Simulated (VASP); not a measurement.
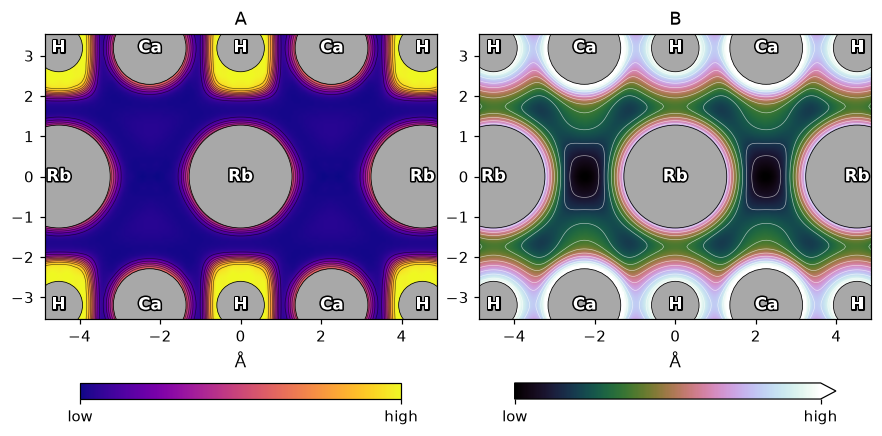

RbCaH3: 2 fields on the (11̄0) plane of the conventional cell, with unlabelled colour scales. Grey discs cover the atomic cores.

Space group Pm-3m; started from the measured structure prototype, which need not be the ambient phase.

Level of theory: DFT, r2SCAN, plane waves, PAW (VASP 6.6.1).

```
CELL_PARAMETERS angstrom
4.51652 0.00000 0.00000
0.00000 4.51652 0.00000
0.00000 0.00000 4.51652
ATOMIC_POSITIONS crystal
Rb 0.00000 0.00000 0.00000
Ca 0.50000 0.50000 0.50000
H 0.00000 0.50000 0.50000
H 0.50000 0.00000 0.50000
H 0.50000 0.50000 0.00000
```

**Match the panels to the quantities (electron localisation function and valence pseudo-density).**

Panel A: electron localisation function. Panel B: valence pseudo-density. From the grid: Ca–H (2.26 Å): ρ at the midpoint is about 0.23 e/Å³; the ELF climbs to about 1 towards the hydrogen: an ionic contact to a hydride ion. Rb–H (3.19 Å): the density is about 0.05 e/Å³ at the midpoint; the ELF climbs to about 1 towards the hydrogen.

Cost: the r2SCAN single point behind this (5 atoms in its input) took 96 s of wall time on one MPI rank of Intel Xeon Platinum 8488C. The command was `mpirun -np 1 vasp_std`. The host was shared, so the time is rough.
